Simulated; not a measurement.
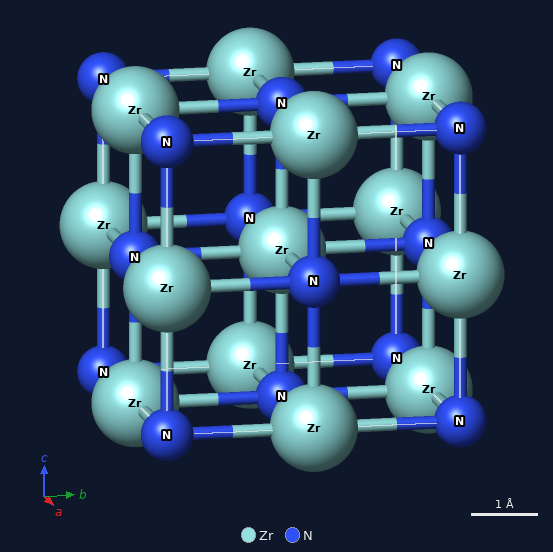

This ball-and-stick model is shown slightly off an axis. Atoms at the boundary of the conventional unit cell (the box) are drawn once for each face, edge or corner they touch. Cell: a = 4.59 Å, b = 4.59 Å, c = 4.59 Å, α = 90.00°, β = 90.00°, γ = 90.00°.

The model was built from a structure as deposited in the Crystallography Open Database. Earlier steps of the study may have refined or changed the cell and positions. A calculation with the program used it as input.

### What can be read from this drawing?

Chemical formula ZrN. The space group is Fm-3m (No. 225); the lattice is face-centred cubic. It belongs to the family called rock salt (NaCl type). The cell has 8 atoms, namely 4 Zr, 4 N. Around each Zr lie six N in an octahedral arrangement at about 2.3 Å. The N atoms are each bonded to six Zr in an octahedral arrangement at about 2.3 Å. Some metal-metal contacts may not be counted. The bonds build a three-dimensional framework.

Calculation details: DFT PBEsol, scalar-relativistic, plane waves, PAW; 420 eV cutoff, k-points about 0.15 Å⁻¹ apart, Gaussian smearing of 0.1 eV, no spin polarisation.

### Is the electronic structure metallic or gapped?

No gap: in this calculation bands cross the Fermi level.

### How charged are the atoms, by the Bader scheme?

Zr +1.87 e; N -1.87 e.

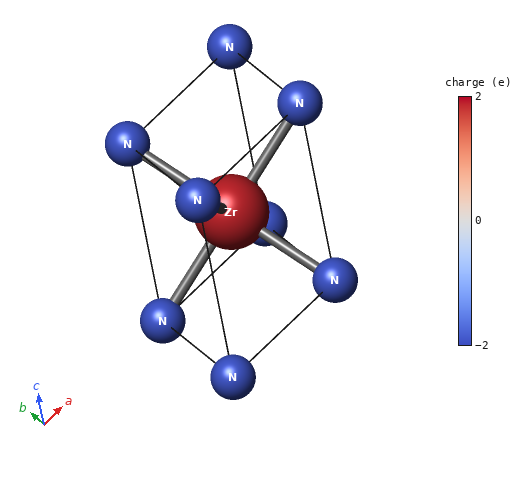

The atoms coloured by those charges. The run's cell of 2 atoms is drawn, so axes and origin can differ from the first picture.

### Is the structure relaxed at this level of theory?

No. All forces vanish to within 0.01 eV/Å. The pressure is -7.1 GPa, so the cell would contract.

The PBEsol single point behind this (2 atoms in its input) took 24 s of wall time on one thread of Intel Xeon Platinum 8259CL (Skylake/Cascade Lake), with a peak memory of 0.41 GiB. The command was `dft run input.yaml --threads 1 --pin off --max-ram 2560MiB --backend cpu --events-out ev --progress --plain --runs-dir out`. The host was shared with other jobs. The program was a development build.
